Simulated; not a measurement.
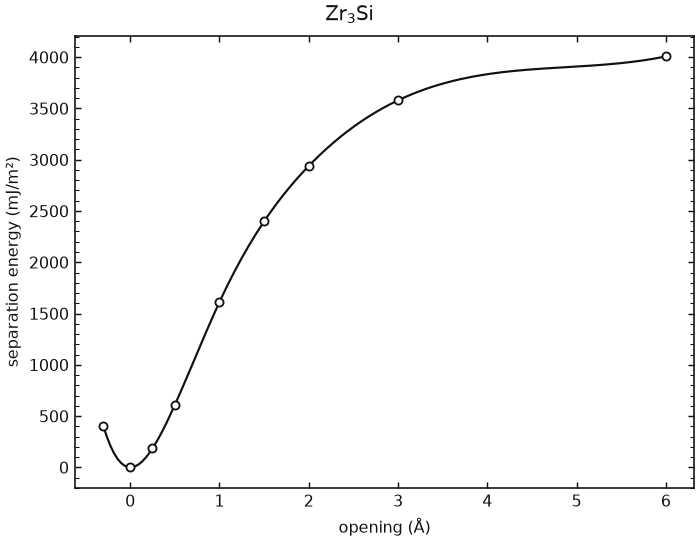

Plotted: separation energy against opening for Zr₃Si, space group P6_3/mmc (No. 194).

The given structure:
```yaml
crystal:
  lattice:
    - [3.00833, -5.21059, 0.00000]
    - [0.00000, 0.00000, -4.91283]
    - [9.02500, 5.21059, 0.00000]
  atoms:
    - { symbol: Zr, position: [0.00000, 0.25000, 0.67229] }
    - { symbol: Zr, position: [0.50000, 0.25000, 0.17229] }
    - { symbol: Zr, position: [0.24156, 0.25000, 0.91385] }
    - { symbol: Zr, position: [0.74156, 0.25000, 0.41385] }
    - { symbol: Zr, position: [0.75844, 0.25000, 0.91385] }
    - { symbol: Zr, position: [0.25844, 0.25000, 0.41385] }
    - { symbol: Zr, position: [0.50000, 0.75000, 0.82771] }
    - { symbol: Zr, position: [0.00000, 0.75000, 0.32771] }
    - { symbol: Zr, position: [0.25844, 0.75000, 0.58615] }
    - { symbol: Zr, position: [0.75844, 0.75000, 0.08615] }
    - { symbol: Zr, position: [0.74156, 0.75000, 0.58615] }
    - { symbol: Zr, position: [0.24156, 0.75000, 0.08615] }
    - { symbol: Si, position: [0.00000, 0.75000, 0.83333] }
    - { symbol: Si, position: [0.50000, 0.75000, 0.33333] }
    - { symbol: Si, position: [0.50000, 0.25000, 0.66667] }
    - { symbol: Si, position: [0.00000, 0.25000, 0.16667] }
```

Computed with an electronic-structure code: rigid opening of a crystal across a plane by lengthening cell vector c along the normal, one cut a cell, unrelaxed, by plane-wave density functional theory with PAW datasets, free energies less that of the undisturbed cell; scalar-relativistic. Level: PBEsol, no spin polarisation.

```json
{"setting": "wave cutoff", "value": "420 eV"}
{"setting": "k mesh", "value": "7×8×4"}
{"setting": "occupations", "value": "Gaussian"}
{"setting": "smearing width", "value": "0.15 eV"}
{"setting": "k shift", "value": "(0, 0, 0) (mesh steps)"}
{"setting": "start", "value": "relaxed"}
{"setting": "height of the cut", "value": "0 (fraction of cell vector c)"}
```

From this curve and the settings, what does the calculation give for the traction at the same points?

The traction goes from −29.71 GPa at opening −0.30 Å to 0.11 GPa at 6.00 Å, not monotonically, with a high of 19.50 GPa at 0.50 Å.

```tsv
opening (Å)	traction (GPa)
-0.30	-29.71
0.00	-0.04
0.25	13.33
0.50	19.50
1.00	18.65
1.50	12.94
2.00	8.99
3.00	4.29
6.00	0.11
```

Run times: 9 of the runs behind this (PBEsol single point; inputs of 16 atoms) took 54 s to 2.5 min of wall time each (median 64 s), on 2 threads of Intel Xeon Platinum 8259CL (Skylake/Cascade Lake). Launch command: `dft run input.yaml --threads 2 --pin off --max-ram 5120MiB --backend cpu --events-out ev --progress --plain --runs-dir out`. The hosts were shared, and the program was a development build.
